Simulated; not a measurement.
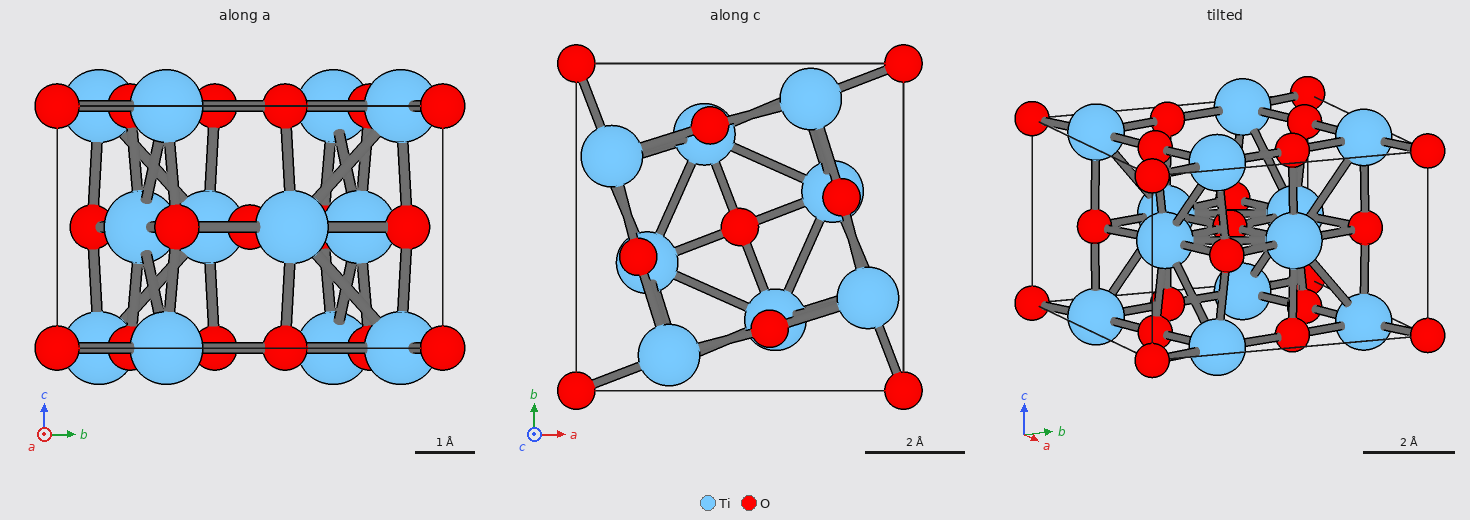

Ball-and-stick representation of a periodic structure, projected along the a axis, along the c axis and slightly off an axis. The conventional unit cell is outlined; an atom on or near a face, edge or corner is repeated at each equivalent position. Cell: a = 6.612 Å, b = 6.612 Å, c = 4.151 Å, α = 90.00°, β = 90.00°, γ = 90.00°.

Give a description of the structure.

Composition: Ti4O5. It is body-centred tetragonal, space group I4/m (No. 87). It has 18 atoms to the cell (8 Ti, 10 O). About every Ti there are six O and four Ti (about 2.0 to 2.1 Å to O, 2.8 Å to Ti). O takes two kinds of site: 8h with five Ti in a distorted square pyramidal arrangement at about 2.1 Å; 2a with four Ti in a square planar arrangement at about 2.0 Å. Some metal-metal contacts may not be counted. The bonds build a three-dimensional framework.

The cell started as a structure listed in the Materials Project. Earlier steps of the study may have refined or changed the cell and positions. An electronic-structure calculation with the program was run on it.
